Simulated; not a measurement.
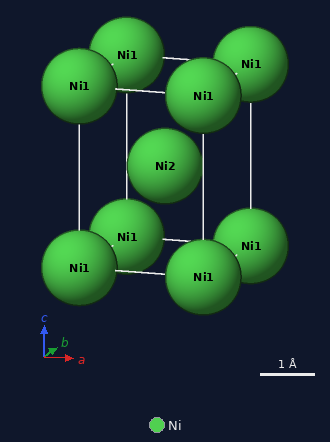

**Figure 1.** The structure as given in the input (spheres-only view of the cell of the calculation, seen slightly off an axis; atoms are numbered from 1 in the order of the input).

## Two runs on Ni

System: Ni (C2/m, 2 atoms in the cell).
Method of run A: DFT PBE, scalar-relativistic, plane waves, PAW, spin-polarised.

The structure derives from an entry of the Crystallography Open Database. Text and figures count atoms from 1; the logs count them from 0 in places.

**Input, run A**
```yaml
crystal:
  lattice:
    - [1.7592606535, 1.7592606535, 0.0]
    - [-1.7592606535, 1.7592606535, 0.0]
    - [0.0497594055, 0.0497594055, 3.518521307]
  atoms:
    - { symbol: Ni, position: [0.0, 0.0, 0.0], spin: 0.75 }
    - { symbol: Ni, position: [0.5, 0.5, 0.5], spin: 0.75 }
basis:
  ecutwfc: 420
kpoints:
  mp_grid: { grid: [20, 20, 14] }
hamiltonian:
  xc: pbe
scf:
  occupations: { method: gaussian, width: 0.1 }
output:
  forces: true
  stress: true
  eigenvalues: true
  populations: true
magnetization:
  spin_polarized: true
```

Launched with:
```bash
dft run input.yaml --threads 1 --pin off --max-ram 2560MiB --backend cpu --events-out ev --progress --plain --runs-dir out
```

Hardware: 1 thread of AMD EPYC (Zen 3), 32 GiB of memory available, shared host.

**Output, shortened to warnings, some set-up lines, iterations and results (run A)**
```
Basis set: ecut = 420 eV, 409 PW (Γ), exchange–correlation on 36×36×48 points (8 copies of the dense FFT grid, shifted against one another)
Symmetry: 8 space group operations
k-points: 1562 of 5600
Initial density: superposition of atomic densities (chi_scale 0.1, normalization cell)
[...]
SCF iter   1: F=—  HF=-11677.901389 eV  |F-HF|=—  |Δ(HF+E_count)|=         —  Δρ=8.16e-2 (↑1.12e-2 ↓8.16e-2)  dr2=1.03e0  dr2_m=2.88e-1  M=1.696 μB ∫|m|=1.798 μB  β_m=0.30  …
SCF iter   2: F=—  HF=-11677.766025 eV  |F-HF|=—  |Δ(HF+E_count)|=   1.35e-1  Δρ=2.57e-2 (↑2.57e-2 ↓1.72e-2)  dr2=2.75e-2  dr2_m=6.42e-2  M=1.554 μB ∫|m|=1.677 μB  β_m=0.32  …
SCF iter   3: F=—  HF=-11678.401238 eV  |F-HF|=—  |Δ(HF+E_count)|=   6.35e-1  Δρ=1.75e-2 (↑1.75e-2 ↓1.00e-2)  dr2=3.99e-2  dr2_m=1.22e-2  M=1.473 μB ∫|m|=1.614 μB  β_m=0.54  …
SCF iter   4: F=—  HF=-11679.231215 eV  |F-HF|=—  |Δ(HF+E_count)|=   8.30e-1  Δρ=2.11e-2 (↑1.10e-2 ↓2.11e-2)  dr2=1.24e-1  dr2_m=7.49e-3  M=1.342 μB ∫|m|=1.510 μB  β_m=0.58  …
SCF iter   5: F=—  HF=-11679.419814 eV  |F-HF|=—  |Δ(HF+E_count)|=   1.89e-1  Δρ=2.39e-3 (↑1.66e-3 ↓2.39e-3)  dr2=1.16e-3  dr2_m=1.76e-4  M=1.312 μB ∫|m|=1.486 μB  β_m=0.66  …
SCF iter   6: F=—  HF=-11679.443743 eV  |F-HF|=—  |Δ(HF+E_count)|=   2.39e-2  Δρ=1.90e-3 (↑8.76e-4 ↓1.90e-3)  dr2=9.59e-4  dr2_m=9.07e-5  M=1.288 μB ∫|m|=1.469 μB  β_m=0.83  …
SCF iter   7: F=—  HF=-11679.446725 eV  |F-HF|=—  |Δ(HF+E_count)|=   2.98e-3  Δρ=7.71e-4 (↑2.78e-4 ↓7.71e-4)  dr2=1.32e-4  dr2_m=1.91e-5  M=1.283 μB ∫|m|=1.465 μB  β_m=0.91  …
SCF iter   8: F=—  HF=-11679.447106 eV  |F-HF|=—  |Δ(HF+E_count)|=   3.81e-4  Δρ=2.12e-4 (↑5.19e-5 ↓2.12e-4)  dr2=7.76e-6  dr2_m=1.88e-6  M=1.281 μB ∫|m|=1.464 μB  β_m=0.96  …
SCF iter   9: F=—  HF=-11679.447120 eV  |F-HF|=—  |Δ(HF+E_count)|=   1.34e-5  Δρ=6.22e-5 (↑1.20e-5 ↓6.22e-5)  dr2=4.51e-7  dr2_m=2.30e-7  M=1.281 μB ∫|m|=1.464 μB  β_m=0.90  …
SCF iter  10: F=—  HF=-11679.447120 eV  |F-HF|=—  |Δ(HF+E_count)|=   1.61e-7  Δρ=7.11e-6 (↑1.72e-6 ↓7.11e-6)  dr2=4.53e-9  dr2_m=3.01e-9  M=1.280 μB ∫|m|=1.464 μB  β_m=0.87  …
SCF iter  11: F=-11679.447120 eV  HF=-11679.447120 eV  |F-HF|=4.73e-9  |Δ(HF+E_count)|=  8.37e-10  Δρ=4.64e-6 (↑2.24e-6 ↓4.64e-6)  dr2=6.06e-9  dr2_m=3.44e-10  M=1.280 μB …
SCF 1 converged in 11 iterations: F = -11679.447120 eV  dr2 = 6.06e-9
SCF converged after 11 iterations
Magnetization: 1.2805 μB (18.6402 up, 17.3598 down)
Absolute magnetization: 1.4652 μB (∫|ρ↑−ρ↓|, with the PAW one-centre terms)
Spin contamination: 0.0143 ħ² per cell (⟨S²⟩ above its minimum at these occupations)
Per-site moments (μB) at R_I (Å): [(0.6800326769048601, 1.019108305407045), (0.6800326769048596, 1.019108305407045)]
Free energy (F): -11679.447120 eV
Harris-Foulkes:  -11679.447120 eV  (|F-HF|=4.73e-9)
Internal energy: -11679.430215 eV  (E = F + TS)
E sigma→0 (E₀):  -11679.438668 eV
Entropy (-TS):   -0.016904 eV (-8.452 meV/atom)
Fermi energy:    18.170242 eV
--- Per-component energies (eV) ---
  E_band       = -569.353209
  E_kinetic    = 564.160862
  E_local      = -6877.367016  (includes V_loc(G=0)·N_el)
  E_nonlocal   = 1271.031749
  E_hartree    = 2870.734016
  E_xc         = -169.593278
  E_vxc        = -218.689806  (∫ρ·V_xc dr)
  E_paw        = -3259.218419  (= ΣΔE_a)
  E_vpaw       = -1049.966493  (= ΣTr[D̂ρ^β])
  E_aug_tail   = 0.001035  (compensation charges beyond the density's cutoff)
  E_ewald      = -6079.179166
  E_smearing   = -0.016904  (= −TS)
  E_closure    = 0.000000  (closes the sum)
  Σ components = -11679.447120   (vs F -11679.447120, Δ=0.00e0)
--- Forces (eV/Å), atoms counted from 1 ---
  atom   1  Ni     0.00000000     0.00000000     0.00000000
  atom   2  Ni     0.00000000     0.00000000    -0.00000000
  max |Σ_I F_I| component: 4.79e-29 eV/Å
--- Stress (GPa, compression-positive) ---
        0.050806      -0.030100      -1.866445
       -0.030100       0.050806      -1.866445
       -1.866443      -1.866443       0.145316
  P = ⅓ Tr σ = 0.0823 GPa (0.823 kbar)
--- Löwdin populations: 2 sites ---
  site symbol       q [e]    m [muB]
     0     Ni     17.7785     0.6705
     1     Ni     17.7785     0.6705
  spilling = 0.012306 (of n_electrons = 36.000000)
```

For run B the input was changed thus:
```diff
+  dispersion: d4
+  mixing: { preconditioner: none }
-  populations: true
```

What does this change do to the results?

The total energies belong to different models, so their difference says nothing on which is more stable or more accurate. The pressure goes from 0.08 to −6.13 GPa. The dispersion correction adds attraction between all atoms, which pulls the cell inwards and lowers the pressure. The SCF takes 10 iterations against 11.

**Output, shortened to warnings, some set-up lines, iterations and results (run B)**
```
Basis set: ecut = 420 eV, 409 PW (Γ), exchange–correlation on 36×36×48 points (8 copies of the dense FFT grid, shifted against one another)
Symmetry: 8 space group operations
k-points: 1562 of 5600
Initial density: superposition of atomic densities (chi_scale 0.1, normalization cell)
[...]
SCF iter   1: F=—  HF=-11678.810322 eV  |F-HF|=—  |Δ(HF+E_count)|=         —  Δρ=8.16e-2 (↑1.12e-2 ↓8.16e-2)  dr2=1.03e0  dr2_m=2.88e-1  M=1.696 μB ∫|m|=1.798 μB  β_m=0.30  …
SCF iter   2: F=—  HF=-11678.615237 eV  |F-HF|=—  |Δ(HF+E_count)|=   1.95e-1  Δρ=4.27e-2 (↑4.27e-2 ↓2.04e-2)  dr2=3.58e-1  dr2_m=3.81e-2  M=1.497 μB ∫|m|=1.619 μB  β_m=0.26  …
SCF iter   3: F=—  HF=-11679.090004 eV  |F-HF|=—  |Δ(HF+E_count)|=   4.75e-1  Δρ=2.13e-2 (↑2.13e-2 ↓1.03e-2)  dr2=4.13e-2  dr2_m=2.72e-2  M=1.491 μB ∫|m|=1.623 μB  β_m=0.55  …
SCF iter   4: F=—  HF=-11680.162994 eV  |F-HF|=—  |Δ(HF+E_count)|=    1.07e0  Δρ=2.12e-2 (↑1.03e-2 ↓2.12e-2)  dr2=1.21e-1  dr2_m=8.45e-3  M=1.338 μB ∫|m|=1.507 μB  β_m=0.78  …
SCF iter   5: F=—  HF=-11680.354033 eV  |F-HF|=—  |Δ(HF+E_count)|=   1.91e-1  Δρ=5.91e-3 (↑1.91e-3 ↓5.91e-3)  dr2=7.03e-3  dr2_m=9.83e-4  M=1.286 μB ∫|m|=1.468 μB  β_m=0.87  …
SCF iter   6: F=—  HF=-11680.355776 eV  |F-HF|=—  |Δ(HF+E_count)|=   1.74e-3  Δρ=1.90e-3 (↑5.07e-4 ↓1.90e-3)  dr2=6.87e-4  dr2_m=1.20e-4  M=1.283 μB ∫|m|=1.466 μB  β_m=0.93  …
SCF iter   7: F=—  HF=-11680.356052 eV  |F-HF|=—  |Δ(HF+E_count)|=   2.76e-4  Δρ=1.27e-4 (↑2.01e-5 ↓1.27e-4)  dr2=2.32e-6  dr2_m=7.35e-7  M=1.280 μB ∫|m|=1.464 μB  β_m=0.96  …
SCF iter   8: F=—  HF=-11680.356052 eV  |F-HF|=—  |Δ(HF+E_count)|=   2.76e-7  Δρ=2.22e-5 (↑2.22e-5 ↓2.14e-5)  dr2=1.97e-7  dr2_m=4.96e-9  M=1.280 μB ∫|m|=1.464 μB  β_m=0.90  …
SCF iter   9: F=—  HF=-11680.356052 eV  |F-HF|=—  |Δ(HF+E_count)|=   1.77e-8  Δρ=1.13e-5 (↑7.27e-6 ↓1.13e-5)  dr2=4.13e-8  dr2_m=1.27e-9  M=1.280 μB ∫|m|=1.464 μB  β_m=0.95  …
SCF iter  10: F=-11680.356052 eV  HF=-11680.356052 eV  |F-HF|=2.26e-9  |Δ(HF+E_count)|=   4.99e-9  Δρ=3.26e-6 (↑1.57e-6 ↓3.26e-6)  dr2=2.85e-9  dr2_m=1.78e-10  M=1.280 μB …
SCF 1 converged in 10 iterations: F = -11680.356052 eV  dr2 = 2.85e-9
SCF converged after 10 iterations
Magnetization: 1.2805 μB (18.6402 up, 17.3598 down)
Absolute magnetization: 1.4652 μB (∫|ρ↑−ρ↓|, with the PAW one-centre terms)
Spin contamination: 0.0143 ħ² per cell (⟨S²⟩ above its minimum at these occupations)
Per-site moments (μB) at R_I (Å): [(0.6800324583943627, 1.019108305407045), (0.6800324583943629, 1.019108305407045)]
Free energy (F): -11680.356052 eV
Harris-Foulkes:  -11680.356052 eV  (|F-HF|=2.26e-9)
Internal energy: -11680.339148 eV  (E = F + TS)
E sigma→0 (E₀):  -11680.347600 eV
Entropy (-TS):   -0.016905 eV (-8.452 meV/atom)
Fermi energy:    18.170228 eV
--- Per-component energies (eV) ---
  E_band       = -569.353748
  E_kinetic    = 564.160793
  E_local      = -6877.369302  (includes V_loc(G=0)·N_el)
  E_nonlocal   = 1271.032455
  E_hartree    = 2870.735851
  E_xc         = -169.593193
  E_vxc        = -218.689694  (∫ρ·V_xc dr)
  E_paw        = -3259.218688  (= ΣΔE_a)
  E_vpaw       = -1049.966489  (= ΣTr[D̂ρ^β])
  E_aug_tail   = 0.001035  (compensation charges beyond the density's cutoff)
  E_ewald      = -6079.179166
  E_disp       = -0.908933  (pairwise vdW)
  E_smearing   = -0.016905  (= −TS)
  E_closure    = 0.000000  (closes the sum)
  Σ components = -11680.356052   (vs F -11680.356052, Δ=0.00e0)
--- Forces (eV/Å), atoms counted from 1 ---
  atom   1  Ni     0.00000000     0.00000000     0.00000000
  atom   2  Ni     0.00000000     0.00000000     0.00000000
  max |Σ_I F_I| component: 6.98e-29 eV/Å
--- Stress (GPa, compression-positive) ---
       -6.164982      -0.029508      -1.865358
       -0.029508      -6.164982      -1.865358
       -1.865360      -1.865360      -6.070530
  P = ⅓ Tr σ = -6.1335 GPa (-61.335 kbar)
```

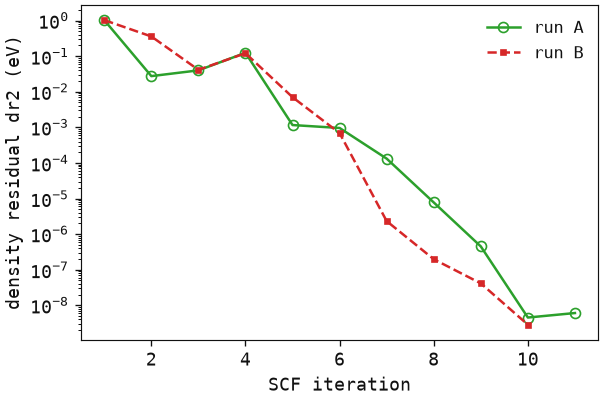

**Figure 2.** Convergence of the two runs: density residual dr2 against the SCF iteration. Run A takes 11 iterations in all, and run B takes 10.

**The two runs side by side**

| quantity | run A | run B |
| --- | --- | --- |
| outcome | converged | converged |
| free energy per atom (eV) | −5839.7236 | −5840.1780 |
| energy per atom, smearing taken to zero (eV) | −5839.7193 | −5840.1738 |
| gap on the mesh (eV) | 0.00 | 0.00 |
| net moment of the cell (μB) | 1.28 | 1.28 |
| absolute moment of the cell (μB) | 1.47 | 1.47 |
| pressure (GPa) | 0.08 | −6.13 |
| largest force (eV/Å) | 0.000 | 0.000 |
| SCF iterations | 11 | 10 |
| irreducible k-points | 1562 | 1562 |
| plane waves at Γ | 409 | 409 |
| wall time (shared host) | 2.9 min | 2.5 min |

For run B: The cell is under a tension of 6.1 GPa at this level, so it is not at its volume of zero pressure.
